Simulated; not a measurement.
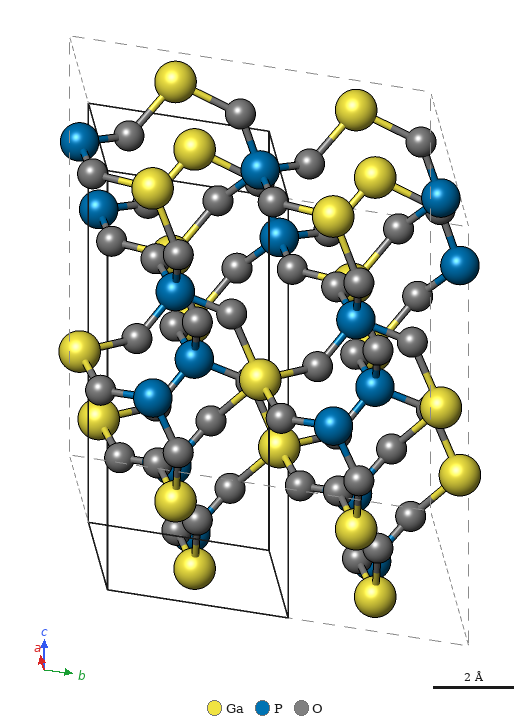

An orthographic ball-and-stick view of the structure, from a general direction. The drawing covers 2×2×1 cells, and the solid lines enclose one conventional unit cell.

Summary of the structure:

The structure is one of GaPO4. Space group P3_121 (No. 152), lattice primitive hexagonal. With Z = 3, the cell contains 3 Ga, 3 P, 12 O. Ga is linked to four O in a tetrahedral arrangement at about 1.8 Å. Each P atom is coordinated by four O in a tetrahedral arrangement at about 1.5 Å. About every O there is one Ga and one P in a bent arrangement (about 1.8 Å to Ga, 1.5 Å to P). The bonds build a three-dimensional framework.

Provenance: a measured structure from the Crystallography Open Database. Earlier steps of the study may have refined or changed the cell and positions. It went into a calculation with the program.

The PBE single point behind this (18 atoms in its input) took 81 s on 4 threads of Arm Neoverse V2, with a peak memory of 1.8 GiB. The host was shared, and the program was a development build.
